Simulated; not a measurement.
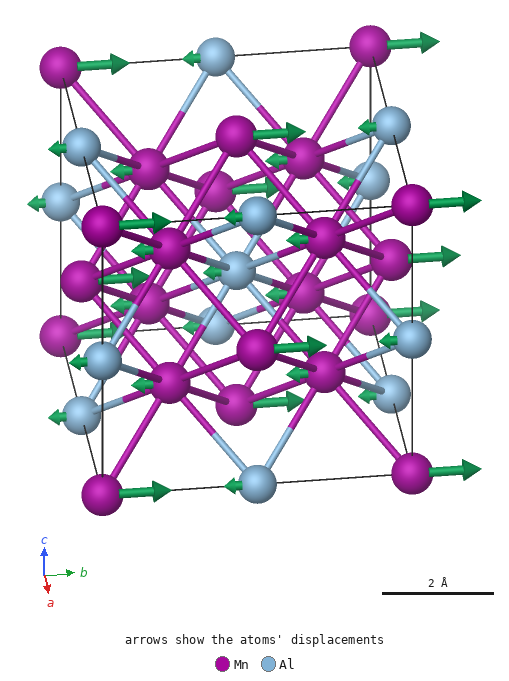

One vibrational mode of crystalline Mn$_{3}$Al at the zone centre. The green arrows give the relative displacements of the atoms. The picture is a ball-and-stick view of the conventional cell (4 times the calculation's cell), seen from a free direction. Lengths and directions refer to the drawn axes.

These are results of an electronic-structure code, DFT PBEsol, scalar-relativistic, plane waves, PAW, not measurements. Settings: plane-wave cutoff 420 eV; k-point mesh 14 × 14 × 14; occupations gaussian; smearing width 0.15 eV; collinear spin.

Give the symmetry, activity and frequency of this mode.

This is the T₁u mode (triply degenerate; one member of the set is drawn) at 4.57 THz, the lowest optical level, infrared-active by symmetry. The Mn (4a) sublattice moves against the Mn (8c) and Al sublattices, along b; the kinetic energy is shared as Mn 96 %, Al 4 %. In this calculation the crystal has no gap, so free carriers would screen its infrared response.

The PBEsol phonon run behind this took 3.5 min (wall time) on 2 threads of Arm Neoverse V1, with a peak memory of 1.3 GiB. Command: `dft run input.yaml --threads 2 --pin off --max-ram 5120MiB --backend cpu --events-out ev --progress --plain --runs-dir out`. The host was shared, so the time is rough. The program was a development build.
